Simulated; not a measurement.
**Geometry relaxation of Ge**

System: Ge (Fd-3m, 2 atoms in the cell).
Method: DFT r2SCAN, scalar-relativistic, plane waves, PAW, no spin polarisation.

The structure derives from a Materials Project entry. Figures and captions count atoms from 1; the log counts them from 0 in places.

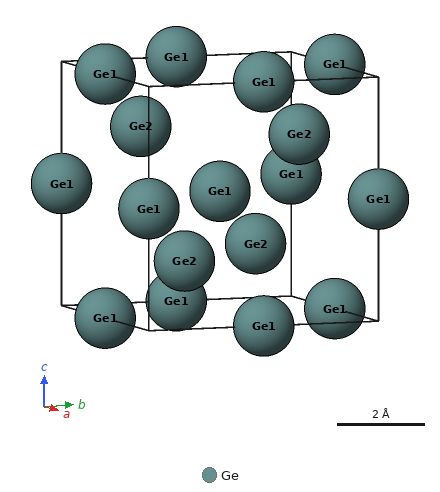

Fig. 1: The starting structure (spheres-only view of the cell 4 times as large as that of the calculation, set on its symmetry axes, seen slightly off an axis; atoms are numbered from 1 in the order of the input). An atom can appear more than once, as a periodic image.

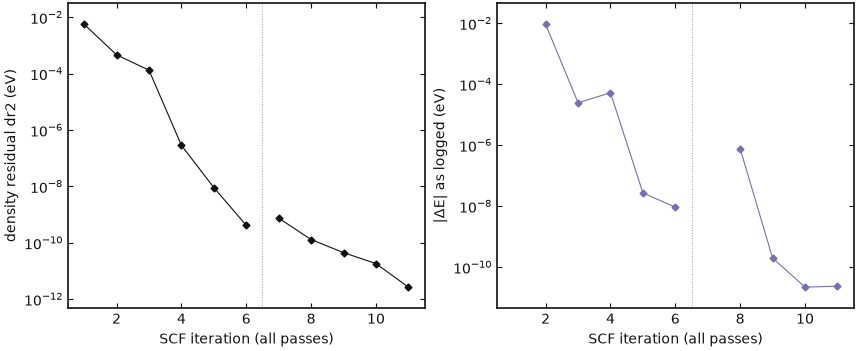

Fig. 2: Convergence of the self-consistent field: density residual dr2 and size of the energy change against the SCF iteration. The dotted lines part the SCF passes of the relaxation: geometry steps, rejected trials and re-solves on a re-selected basis. The passes take 6 and 5 iterations.

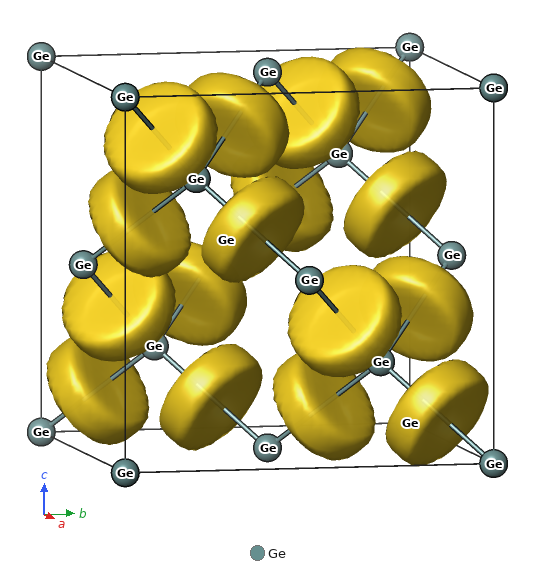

Fig. 3: Isosurface of the ELF at 0.55 (yellow), seen slightly off an axis. Core shells and regions of very low density are left out. Sticks mark near contacts. The outline is the cell set on symmetry axes. Values along some short contacts: In a PAW calculation such maps are meaningful between the atoms, not at the nuclei.

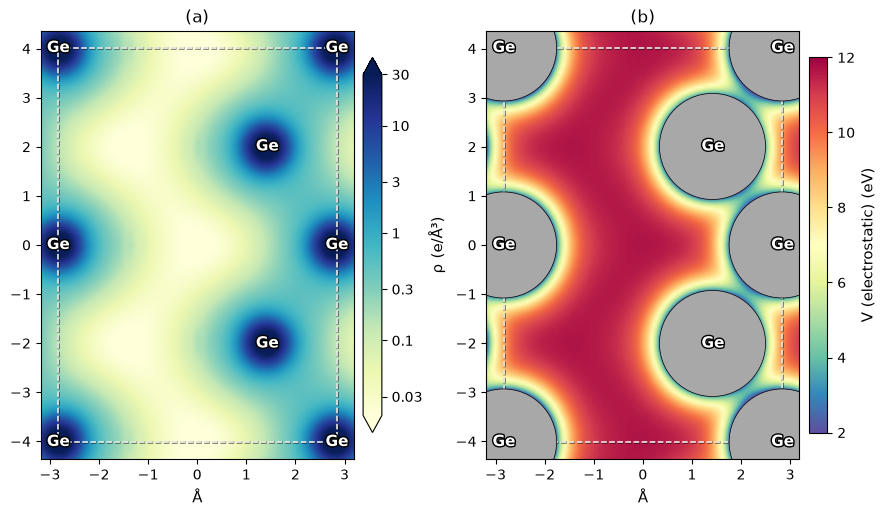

Fig. 4: (a) valence pseudo-density; (b) electrostatic potential energy of an electron on the (101) plane of the conventional cell. Grey discs, where drawn, cover atomic cores. Atoms in the plane: Ge. Ge–Ge (2.46 Å): the density is about 0.51 e/Å³ at the midpoint. Away from the nuclei the density in this plane falls to 0.02 e/Å³ at its lowest. Outside the cores the potential energy rises away from the atoms and is highest about 2.4 Å from the nearest atoms; outside the discs it spans about 9 eV, and its zero is arbitrary.

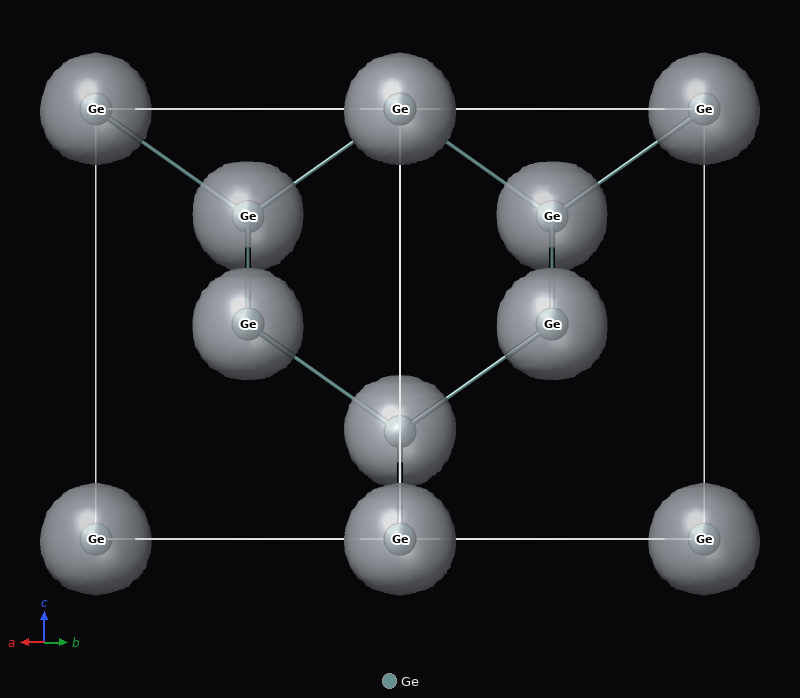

Fig. 5: Isosurface of the valence charge density (pseudo) at 1 e/Å³ (grey), seen along [110]. Sticks mark near contacts. The outline is the cell set on symmetry axes. At this value the density breaks into separate islands; it holds about 70 % of the electrons treated as valence (semicore included). It is pinched off along the Ge–Ge (2.46 Å) contacts. On the grid the lowest density along these lines, outside the cores, is 0.51 e/Å³ (Ge–Ge, 2.46 Å).

The input and output of the run follow.

## Input file
```yaml
crystal:
  lattice:
    - [0.0, 2.8374271074, 2.8374271074]
    - [2.8374271074, 0.0, 2.8374271074]
    - [2.8374271074, 2.8374271074, 0.0]
  atoms:
    - { symbol: Ge, position: [0.5, 0.5, 0.5] }
    - { symbol: Ge, position: [0.75, 0.75, 0.75] }
basis:
  ecutwfc: 500
kpoints:
  mp_grid: { grid: [12, 12, 12] }
hamiltonian:
  xc: r2scan
scf:
  occupations: { method: gaussian, width: 0.02 }
output:
  forces: true
  stress: true
  eigenvalues: true
  write_density: true
  write_potential: true
  elf: true
  volumetric_format: npy
relax:
  adjacent_minimum: "off"
  f_tol: 0.005
  max_steps: 80
  cell: { stress_tol: 0.05 }
```

Command:
```bash
dft run input.yaml --threads 1 --pin off --max-ram 2560MiB --backend cpu --events-out ev --progress --plain --runs-dir out
```

## What the program printed
```
Engine: dft, x86_64-unknown-linux-gnu
Pseudopotentials: kind: paw
Pseudopotential: Ge, paw, valence charge 14, recommended cutoff 500 eV (meta_gga), Ge.paw
Functional definition: r2SCAN
  parameter k0 = 0.174
  parameter k1 = 0.065
  parameter a1 = 4.9479
  exchange = r2scan_x(k0 = k0, k1 = k1, a1 = a1)
  correlation = r2scan_c
Crystal: 2 atoms, lattice volume = 45.688 Å³
Basis set: ecut = 500 eV, 1211 PW (Γ), exchange–correlation on 120×120×120 points (64 copies of the dense FFT grid, shifted against one another)
Bands: 18, of which v1, the nominal top of the filled ones, is band 14 counted from 1 (13 counted from 0)
Symmetry: 48 space group operations
Space group: Fd-3m (ITA 227), of the structure as read, at distance tolerance 3.6e-5 Å
k-points: 72 of 1728
Non-local potential: Ge, projectors of the file, l = 0: 2, l = 1: 2, l = 2: 3, l = 3: 1
PAW form: soft (Blöchl's): semilocal exchange-correlation on the pseudo side does not see the compensation charge
PAW frozen core: Ge, regenerated for the run's functional (the file was generated under x = pbe(κ = 0.804, μ = 0.2195149727645171), c = pbe(β = 0.06672455060314922))
PAW one-centre angular grid: Ge, 590 points (default); XC on 160 Gauss nodes
Initial density: superposition of atomic densities (neutral atoms: chi_scale 0, normalization atom), corrected by the library's trained network
Initial wavefunctions: pseudopotential atomic-orbital guess
Functional: x = r2scan, c = r2scan; τ floored in thin density (d = 2e-4 eV/Å³)
SCF iter   1: F=—  HF=-8605.804185 eV  |F-HF|=—  |Δ(HF+E_count)|=         —  Δρ=6.26e-3  dr2=5.61e-3  dr2_τ=4.37e-3  ethr=1.77e-3  ⟨swp⟩=6.0  Hψ=6032  notcnv=0
preconditioner: auto → none  [insulator: Δε(μ)=0.304 eV  Ē_g=24.398 eV  σ=0.020 eV  W_gap=1.00  n_scr=14 (ndim 8)  ℏωp=29.1 eV  f_vac=0.081  D(μ)=0.00/eV (n_scr^D=0)  ε∞_Penn≈2.4]
SCF iter   2: F=—  HF=-8605.813406 eV  |F-HF|=—  |Δ(HF+E_count)|=   9.22e-3  Δρ=1.38e-3  dr2=4.63e-4  dr2_τ=2.25e-5  ethr=2.01e-5  ⟨swp⟩=2.5  Hψ=3204  notcnv=0
SCF iter   3: F=—  HF=-8605.813431 eV  |F-HF|=—  |Δ(HF+E_count)|=   2.46e-5  Δρ=9.71e-4  dr2=1.32e-4  dr2_τ=1.67e-6  ethr=1.65e-6  ⟨swp⟩=2.0  Hψ=2142  notcnv=0
SCF iter   4: F=—  HF=-8605.813483 eV  |F-HF|=—  |Δ(HF+E_count)|=   5.23e-5  Δρ=3.29e-5  dr2=2.85e-7  dr2_τ=1.76e-8  ethr=4.70e-7  ⟨swp⟩=2.1  Hψ=1502  notcnv=0
SCF iter   5: F=—  HF=-8605.813483 eV  |F-HF|=—  |Δ(HF+E_count)|=   2.69e-8  Δρ=6.53e-6  dr2=8.99e-9  dr2_τ=1.83e-10  ethr=1.02e-9  ⟨swp⟩=2.0  Hψ=2304  notcnv=0
SCF iter   6: F=-8605.813483 eV  HF=-8605.813483 eV  |F-HF|=3.80e-10  |Δ(HF+E_count)|=   9.22e-9  Δρ=1.21e-6  dr2=4.12e-10  dr2_τ=2.44e-11  ethr=3.21e-11  ⟨swp⟩=4.8  Hψ=6296  notcnv=0
SCF 1 converged in 6 iterations: F = -8605.813483 eV  dr2 = 4.12e-10
  greatest PAW one-centre occupation: 0.998 electrons in one spin orbital (limit 2), on the Ge atom at site 1 (counted from 0), in its partial waves of l = 2
relax step   1: F+E_penalty+E_count = -8605.81348321 eV  Δ(F+E_penalty+E_count) = +0.000e0 eV  max|allowed force component| = 2.313e-18 eV/Å  Δτ_max = 0.0000 Å  P = +0.009 GPa  Ω = 45.688 Å³  (6 SCF iters, dr2 threshold 1.00e-7 eV, accepted)
Initial density: handed on by an earlier stage of this run
Initial wavefunctions: pseudopotential atomic-orbital guess (no wavefunctions were taken with the density)
iter 1 solved again at ethr=1.54e-7 eV; its pass at ethr=3.10e-3 eV (dr2=4.31e-5 eV) is discarded
SCF iter   1: F=—  HF=-8605.813482 eV  |F-HF|=—  |Δ(HF+E_count)|=         —  Δρ=1.61e-6  dr2=7.43e-10  dr2_τ=2.25e-11  ethr=1.54e-7  ⟨swp⟩=3.0  Hψ=9147  notcnv=0
eigensolver tolerance schedule: the retry pair's looser diagonalisation over-reported the residual by 58095.58 of it (diagonalisation noise at an unbounded share of the residual, at the tolerance the schedule requests for it); recorded, not acted on — ethr = c·dr2/N_el stays at c = 1.0e-1
preconditioner: auto → none  [insulator: Δε(μ)=0.355 eV  Ē_g=24.250 eV  σ=0.020 eV  W_gap=1.00  n_scr=14 (ndim 8)  ℏωp=29.1 eV  f_vac=0.074  D(μ)=0.00/eV (n_scr^D=0)  ε∞_Penn≈2.4]
SCF iter   2: F=—  HF=-8605.813483 eV  |F-HF|=—  |Δ(HF+E_count)|=   7.54e-7  Δρ=8.93e-7  dr2=1.29e-10  dr2_τ=1.01e-11  ethr=2.65e-12  ⟨swp⟩=3.0  Hψ=3158  notcnv=0
SCF iter   3: F=—  HF=-8605.813483 eV  |F-HF|=—  |Δ(HF+E_count)|=  1.96e-10  Δρ=5.13e-7  dr2=4.43e-11  dr2_τ=1.66e-12  ethr=1.00e-12  ⟨swp⟩=2.0  Hψ=2016  notcnv=0
SCF iter   4: F=—  HF=-8605.813483 eV  |F-HF|=—  |Δ(HF+E_count)|=  2.18e-11  Δρ=2.85e-7  dr2=1.81e-11  dr2_τ=4.51e-13  ethr=1.00e-12  ⟨swp⟩=5.2  Hψ=5726  notcnv=0
SCF iter   5: F=-8605.813483 eV  HF=-8605.813483 eV  |F-HF|=7.28e-12  |Δ(HF+E_count)|=  2.36e-11  Δρ=1.12e-7  dr2=2.64e-12  dr2_τ=1.04e-14  ethr=1.00e-12  ⟨swp⟩=5.0  Hψ=4995  notcnv=0
SCF 2 converged in 5 iterations: F = -8605.813483 eV  dr2 = 2.64e-12
relax step   2: F+E_penalty+E_count = -8605.81348321 eV  Δ(F+E_penalty+E_count) = -9.823e-11 eV  max|allowed force component| = 1.850e-17 eV/Å  Δτ_max = 0.0000 Å  P = +0.009 GPa  Ω = 45.688 Å³  stress off target by 8.77e-3 GPa  SCF on the basis re-selected at this cell (its energy is not comparable with the rows above)  (5 SCF iters)
basis re-selected at this cell: Δ(F+E_penalty+E_count) = -9.823e-11 eV, ΔP = -0.000 GPa vs the last step (what re-selecting the basis moved, of the pressure what is left beyond the Pulay correction that the steps carried, after the strain that the cell walked since its last selection, with what the two solves' SCF thresholds leave and, on support functions, any second-order correction that the steps lacked; it is no measure of the basis error at this ecutwfc). This SCF's stress stands 8.77e-3 GPa from its target on what of the cell is left free (relax.cell.stress_tol is 5.00e-2 GPa) and its largest allowed force component is 1.85e-17 eV/Å (relax.f_tol is 5.00e-3 eV/Å): within both
SCF converged after 5 iterations
Free energy (F): -8605.813483 eV
Harris-Foulkes:  -8605.813483 eV  (|F-HF|=7.28e-12)
Internal energy: -8605.813483 eV  (E = F + TS)
E sigma→0 (E₀):  -8605.813483 eV
Fermi energy:    8.436473 eV
--- Per-component energies (eV) ---
  E_band       = -320.612719
  E_kinetic    = 221.953625
  E_local      = -4957.001454  (includes V_loc(G=0)·N_el)
  E_nonlocal   = 839.938463
  E_hartree    = 2176.930738
  E_xc         = -138.187141
  E_vxc        = -135.794398  (∫ρ·V_xc dr)
  E_paw        = -4068.207487  (= ΣΔE_a)
  E_vpaw       = -651.200142  (= ΣTr[D̂ρ^β])
  E_aug_tail   = 0.000037  (compensation charges beyond the density's cutoff)
  E_vtau       = 7.629528  (kinetic-family band-sum trace: ∫τ·v_τ [+ j·A + Jᵃ·Aᵃ] dr)
  E_ewald      = -2679.068733
  E_core_change = -2.171532  (= ΣΔE_core)
  E_smearing   = -0.000000  (= −TS)
  E_closure    = 0.000000  (closes the sum)
  Σ components = -8605.813483   (vs F -8605.813483, Δ=0.00e0)
--- Forces (eV/Å), atoms counted from 1 ---
  atom   1  Ge     0.00000000     0.00000000    -0.00000000
  atom   2  Ge     0.00000000    -0.00000000     0.00000000
  max |Σ_I F_I| component: 1.20e-16 eV/Å
--- Stress (GPa, compression-positive) ---
        0.008766      -0.000000       0.000000
        0.000000       0.008766      -0.000000
        0.000000      -0.000000       0.008766
  P = ⅓ Tr σ = 0.0088 GPa (0.088 kbar)
--- Band table (eV; the first three rows and the last of 72) ---
  k-point 0: bands = ["-17.1456", "-17.1456", "-17.1456", "-17.1068", "-17.1068", "-16.8916", "-16.8916", "-16.8916", "-16.8735", "-16.8735", "-4.9706", "8.2582", "8.2582", "8.2582", "8.6135", "10.9808", "10.9808", "10.9808"]
  k-point 1: bands = ["-17.1500", "-17.1500", "-17.1445", "-17.1009", "-17.1009", "-16.8974", "-16.8974", "-16.8930", "-16.8686", "-16.8686", "-4.8822", "6.7767", "8.0855", "8.0855", "9.4698", "11.2124", "11.2124", "11.4238"]
  k-point 2: bands = ["-17.1577", "-17.1577", "-17.1412", "-17.0889", "-17.0889", "-16.9071", "-16.9071", "-16.8968", "-16.8610", "-16.8610", "-4.6203", "5.0635", "7.7161", "7.7161", "9.4666", "11.7030", "11.7030", "12.7481"]
  k-point 71: bands = ["-17.1944", "-17.1944", "-17.0483", "-17.0483", "-16.9959", "-16.9959", "-16.9628", "-16.9628", "-16.8217", "-16.8217", "-0.8172", "-0.8172", "4.2490", "4.2490", "12.9221", "12.9221", "13.3163", "13.3163"]
--- Relaxed structure (1 steps of the walk, 1 accepted, 1 SCFs on fresh bases) ---
  F+E_penalty+E_count = -8605.81348321 eV   max|allowed force component| = 1.850e-17 eV/Å   (the final SCF, on the basis selected at the relaxed cell)
  cell:  # Å, volume = 45.6882 Å³
    - [0.0, 2.8374271074, 2.8374271074]
    - [2.8374271074, 0.0, 2.8374271074]
    - [2.8374271074, 2.8374271074, 0.0]
  atoms:
    - { symbol: Ge, position: [0.5, 0.5, 0.5] }
    - { symbol: Ge, position: [0.75, 0.75, 0.75] }
```

## Trajectory as extended XYZ (Å, eV, eV/Å), 2 frames, from step=1 to step=2
```
2
Lattice="0.0000 2.8374 2.8374 2.8374 0.0000 2.8374 2.8374 2.8374 0.0000" Properties=species:S:1:pos:R:3:forces:R:3 step=1 energy=-8605.81348 pressure_GPa=0.01
Ge    2.8374    2.8374    2.8374    0.0000   0.0000   0.0000
Ge    4.2561    4.2561    4.2561    0.0000   0.0000   0.0000
2
Lattice="0.0000 2.8374 2.8374 2.8374 0.0000 2.8374 2.8374 2.8374 0.0000" Properties=species:S:1:pos:R:3:forces:R:3 step=2 energy=-8605.81348 pressure_GPa=0.01
Ge    2.8374    2.8374    2.8374    0.0000   0.0000   0.0000
Ge    4.2561    4.2561    4.2561    0.0000   0.0000   0.0000
```

## Results in brief

- outcome: converged
- space group (tolerance 0.01 Å): Fd-3m (227)
- electrons treated: 28
- free energy: −8605.8135 eV
- Fermi energy: 8.436 eV
- gap on the k-point mesh: 0.36 eV
- pressure: 0.01 GPa
- final volume: 45.69 Å³
- largest force (length of the vector) at the end: under 0.001 eV/Å
- final cell: a = 4.013 Å, b = 4.013 Å, c = 4.013 Å, α = 60.00°, β = 60.00°, γ = 60.00°
- hardware: 1 thread of Intel Xeon @ 2.50GHz (Skylake/Cascade Lake), 189 GiB of memory available, shared host
- wall time: 26 s
- peak memory: 0.51 GiB
